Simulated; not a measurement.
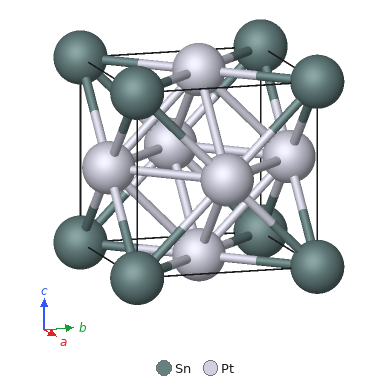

Drawn in the ball-and-stick manner and seen slightly off an axis. The lines enclose the conventional unit cell; boundary atoms appear with their images.

Cell constants: a = 4.06 Å, b = 4.06 Å, c = 4.06 Å, α = 90.00°, β = 90.00°, γ = 90.00°.

Question: Work out the formula from the picture.

Answer: SnPt₃. The cell holds 1 Sn, 3 Pt, counting shared atoms by their share.

Question: Name the structure type.

Answer: Cu₃Au (L1₂) type.

Question: What extended units do the bonds make?

Answer: The bonds build a three-dimensional framework.

Provenance: a structure as deposited in the Crystallography Open Database. Earlier steps of the study may have refined or changed the cell and positions. The program was used for an electronic-structure calculation on it.

Cost: a run of the PBE single point behind this (4 atoms in its input) took 27 s of wall time on one thread of Intel Xeon 6975P-C (Granite Rapids), with a peak memory of 0.5 GiB. The host was shared with other jobs. The program was a development build.
